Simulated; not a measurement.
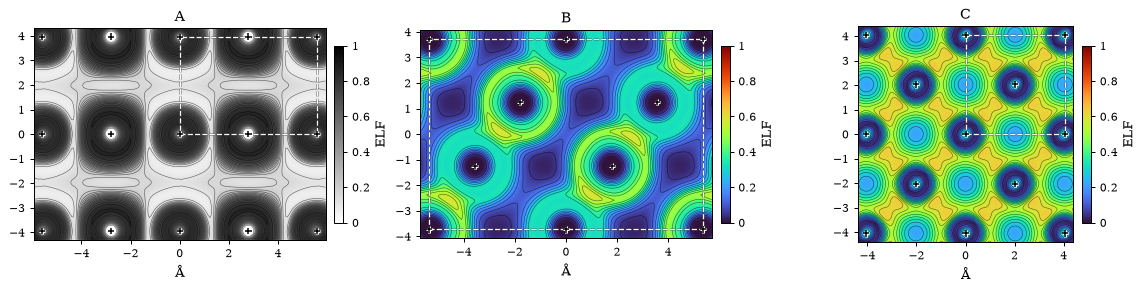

The ELF of 3 systems, each on a plane through atoms (crosses mark nuclei in the plane).

Level of theory: Kohn-Sham DFT of a periodic cell, PBE, built-in PAW.

System 1: Al, the (001) plane of the conventional cell. Space group Fm-3m.

```
Al
1.0
     4.04961    0.00000    0.00000
     0.00000    4.04961    0.00000
     0.00000    0.00000    4.04961
Al
4
Cartesian
  0.0000 0.0000 0.0000
  2.0248 2.0248 0.0000
  2.0248 0.0000 2.0248
  0.0000 2.0248 2.0248
```

System 2: GdS, the (100) plane of the conventional cell. Space group Cm; a structure from a database of computed crystals, not necessarily the ambient phase; changed on purpose from its base cell (atoms moved at random by about 0.05 A); spin-polarised.

```cif
data_structure
_symmetry_space_group_name_H-M 'P 1'
_symmetry_Int_Tables_number 1
_cell_length_a 5.5912
_cell_length_b 5.5912
_cell_length_c 3.9536
_cell_angle_alpha 90.000
_cell_angle_beta 135.000
_cell_angle_gamma 90.000
_cell_volume 87.39
loop_
_atom_site_label
_atom_site_type_symbol
_atom_site_fract_x
_atom_site_fract_y
_atom_site_fract_z
_atom_site_occupancy
Gd1 Gd 0.50813 0.50000 0.99618 1
Gd2 Gd 0.00813 0.00000 0.99618 1
S1 S 0.50952 0.00004 0.00145 1
S2 S 0.00952 0.50004 0.00145 1
```

System 3: SnSb, the (110) plane of the conventional cell. Space group R-3m.

**Which map belongs to which system?**

Panel A is system 2, GdS: the plane holds Gd and S. Gd–S (2.80 Å): the ELF peaks at about 0.85 in the valence shell of S, 0.8 Å from its nucleus, and drops to about 0.10 between the two atoms (no localised pair shows between them). Panel B is system 3, SnSb: the plane holds Sb and Sn. Sn–Sb (3.06 Å): the ELF is about 0.55 at the midpoint. Panel C is system 1, Al: the plane holds Al. Al–Al (2.86 Å): the ELF peaks at about 0.65 between the atoms.

Wall-clock times: PBE band structure (2 atoms), 2.8 s; PBE single point (2 runs), 0.29 to 18 s each. They ran on 2 threads of Intel Xeon 6975P-C (Granite Rapids). Launch command of the longest: `dft run input.yaml --threads 2 --pin off --max-ram 5120MiB --backend cpu --events-out ev --progress --plain --runs-dir out`. The times give a sense of scale, and aren't a controlled comparison. The hosts were shared, and the program was a development build.
